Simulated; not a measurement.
The coordinates of a crystal:

```cif
data_structure
_symmetry_space_group_name_H-M 'P 1'
_symmetry_Int_Tables_number 1
_cell_length_a 4.1664
_cell_length_b 4.1664
_cell_length_c 4.1664
_cell_angle_alpha 90.000
_cell_angle_beta 90.000
_cell_angle_gamma 90.000
_cell_volume 72.32
loop_
_atom_site_label
_atom_site_type_symbol
_atom_site_fract_x
_atom_site_fract_y
_atom_site_fract_z
_atom_site_occupancy
Tl1 Tl 0.00000 0.00000 0.00000 1
I1 I 0.50000 0.50000 0.50000 1
```

**What crystal do these data define?**

The formula is TlI. Symmetry: Pm-3m (No. 221), primitive cubic lattice. This arrangement goes by the name caesium chloride (CsCl, B2) type. With Z = 1, the cell contains 1 Tl, 1 I. Each Tl has eight I in a cubic arrangement at 3.61 Å. Each I atom has eight Tl in a cubic arrangement at 3.61 Å around it. The bonds build a three-dimensional framework.

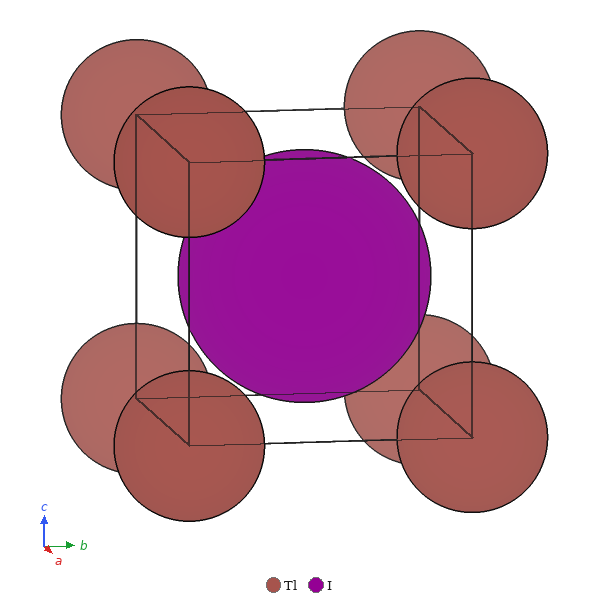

Structure drawing (space-filling), viewed slightly off an axis. The edges of the conventional unit cell are marked.

The model was built from a structure listed in the Materials Project. The cell was then strained or its atoms displaced on purpose. It went into a calculation with the program.

The run behind this (2 atoms in its input) needed 6 s (wall time) on one thread (processor not recorded). The program was a development build.
